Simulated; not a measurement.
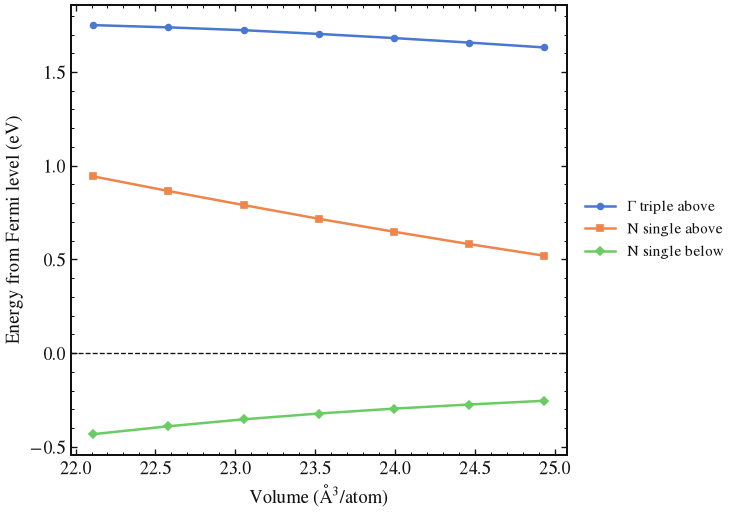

Levels at named k points against volume, from the Fermi level of each run. Each is named by its point, its degeneracy (spin aside) and its side of the Fermi level at the middle volume, where it is the nearest level on that side.

System: bcc Hf, space group Im-3m (No. 229), 1 atom in the primitive cell. The cell is scaled at fixed shape and fractional positions; at the middle volume, cubic a = 3.610 Å. Level of theory: r2SCAN, all-electron LAPW, no spin polarisation, no spin-orbit coupling, 10×10×10 k mesh, Fermi-Dirac smearing of 0.05 eV.

### How does each level move against the Fermi level from 22.11 Å³/atom to 24.93 Å³/atom?

Γ triple above goes from +1.75 to +1.63 eV, N single above goes from +0.94 to +0.52 eV and N single below goes from −0.43 to −0.25 eV.

### Does any of these levels cross the Fermi level?

No: each stays on its side over the whole range; the nearest approach is 0.25 eV.

```csv
volume,Γ triple above (eV),N single above (eV),N single below (eV)
22.11 Å³/atom,1.75,0.94,−0.43
22.58 Å³/atom,1.74,0.86,−0.39
23.05 Å³/atom,1.72,0.79,−0.35
23.52 Å³/atom,1.70,0.72,−0.32
23.99 Å³/atom,1.68,0.65,−0.30
24.46 Å³/atom,1.66,0.58,−0.27
24.93 Å³/atom,1.63,0.52,−0.25
```

Spin-orbit coupling is left out, which matters for Hf. This isn't the form of Hf at room conditions, which is hcp. The Fermi level is that of this mesh and smearing. The pressure runs from 0 to −10 GPa along the series.

Time and hardware: 7 timed runs behind this (r2SCAN single point) needed 2.5 s of wall time each, on one thread of AMD EPYC 9R45 (Zen 5). Launch command: `dft run input.yaml --threads 1 --pin off --max-ram 3072MiB --backend cpu --events-out ev --progress --plain --runs-dir out`. The hosts were shared with other jobs. The program was a development build.
